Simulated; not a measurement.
```cif
data_structure
_symmetry_space_group_name_H-M 'P 1'
_symmetry_Int_Tables_number 1
_cell_length_a 6.5867
_cell_length_b 7.3839
_cell_length_c 3.7204
_cell_angle_alpha 90.000
_cell_angle_beta 90.000
_cell_angle_gamma 90.000
_cell_volume 180.94
loop_
_atom_site_label
_atom_site_type_symbol
_atom_site_fract_x
_atom_site_fract_y
_atom_site_fract_z
_atom_site_occupancy
Al1 Al 0.00000 0.50000 0.00000 1
Al2 Al 0.50000 0.00000 0.00000 1
Al3 Al 0.00000 0.22031 0.50000 1
Al4 Al 0.50000 0.72031 0.50000 1
Al5 Al 0.00000 0.77969 0.50000 1
Al6 Al 0.50000 0.27969 0.50000 1
Ni1 Ni 0.00000 0.00000 0.00000 1
Ni2 Ni 0.50000 0.50000 0.00000 1
Ni3 Ni 0.25000 0.25000 0.00000 1
Ni4 Ni 0.75000 0.75000 0.00000 1
Ni5 Ni 0.25000 0.75000 0.00000 1
Ni6 Ni 0.75000 0.25000 0.00000 1
Ni7 Ni 0.27624 0.00000 0.50000 1
Ni8 Ni 0.77624 0.50000 0.50000 1
Ni9 Ni 0.22376 0.50000 0.50000 1
Ni10 Ni 0.72376 0.00000 0.50000 1
```

Space group Cmmm; a cell that goes back to a database of computed crystals (as listed there, or changed since), not necessarily the ambient phase; computed without spin polarisation.

Theory: DFT PBEsol, scalar-relativistic, plane waves, PAW.

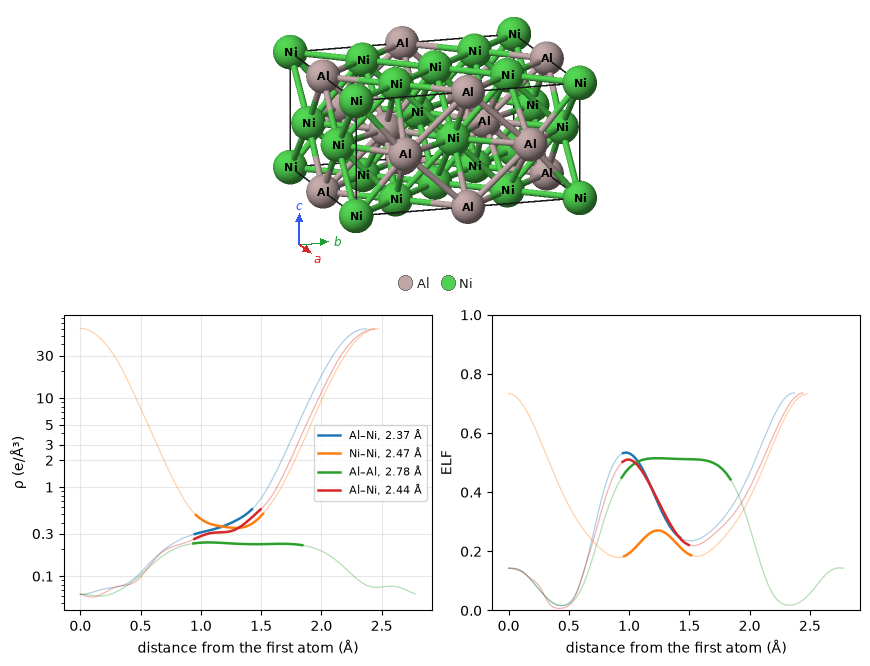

Al$_{3}$Ni$_{5}$. Valence electron density and electron localisation function along straight lines between neighbouring atoms. Thin, pale parts lie inside the atomic spheres. The structure is drawn too.

Core electrons are frozen (PAW), and the valence fields are smoothed inside the atomic spheres.

Compare the contacts.

Al–Ni (2.37 Å): ρ is about 0.36 e/Å³ halfway; the ELF is about 0.40 at the midpoint.
Ni–Ni (2.47 Å): ρ at the midpoint is about 0.35 e/Å³; the ELF is about 0.25 at the midpoint; no shared electron pair shows on this line.
Al–Al (2.78 Å): ρ at the midpoint is about 0.23 e/Å³; the ELF is about 0.50 at the midpoint.
Al–Ni (2.44 Å): the density is about 0.31 e/Å³ at the midpoint; the ELF is about 0.40 at the midpoint.

Run time: a run of the PBEsol cell relaxation behind this (8 atoms in its input) took 4.6 min of wall time on 2 threads of Intel Xeon at 2.5 GHz (Skylake/Cascade Lake), with a peak memory of 0.78 GiB. Launch command: `dft run input.yaml --threads 2 --pin off --max-ram 5120MiB --backend cpu --events-out ev --progress --plain --runs-dir out`. The host was shared, and the program was a development build.
